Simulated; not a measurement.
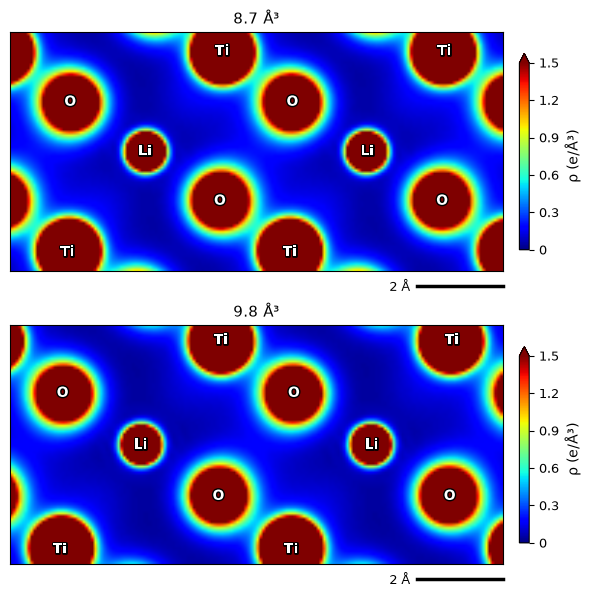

LiTiO2. The valence pseudo-density of cells scaled evenly to different volumes (given per atom above each panel), on the (101̄) plane of each (indices in the axes of the cell below), at one length scale and on one colour scale.

A structure from a database of computed crystals, not necessarily the ambient phase.

The calculation used Kohn-Sham DFT of a periodic cell, PBE, built-in PAW.

Core electrons are frozen (PAW), and the valence fields are smoothed inside the atomic spheres.

The largest cell:

```cif
data_structure
_symmetry_space_group_name_H-M 'P 1'
_symmetry_Int_Tables_number 1
_cell_length_a 2.9736
_cell_length_b 5.3908
_cell_length_c 2.9736
_cell_angle_alpha 106.010
_cell_angle_beta 60.000
_cell_angle_gamma 106.010
_cell_volume 39.13
loop_
_atom_site_label
_atom_site_type_symbol
_atom_site_fract_x
_atom_site_fract_y
_atom_site_fract_z
_atom_site_occupancy
Ti1 Ti 0.00000 0.00000 0.00000 1
O1 O 0.74599 0.23797 0.74599 1
O2 O 0.25401 0.76203 0.25401 1
Li1 Li 0.50000 0.50000 0.50000 1
```

| volume (Å³/atom) | Ti–O contact in the plane (Å) | ρ at its midpoint (e/Å³) | pressure (GPa) | 
| --- | --- | --- | --- |
| 8.68 | 2.021 | 0.589 | 11.5 | 
| 9.23 | 2.063 | ? | ? | 
| 9.78 | 2.104 | 0.491 | −10.2 | 

> Estimate the missing row, and compare with the calculation.

Over the known rows ln ρ falls by 2.19 per Å of Ti–O distance (the line through the two), which gives 0.537 e/Å³ at 2.063 Å; the calculation gives 0.536 e/Å³. For the pressure, a straight line in volume between the neighbouring rows gives 0.6 GPa; the calculation gives −1.1, lower because pressure rises ever faster on compression.

Timing: 3 timed runs behind this (PBE single point; inputs of 4 atoms) took 3 to 3.9 s of wall time each, on 2 threads of Intel Xeon at 2.7 GHz. Launch command: `dft run input.yaml --threads 2 --pin off --max-ram 5120MiB --backend cpu --events-out ev --progress --plain --runs-dir out`. The hosts were shared, and the program was a development build.
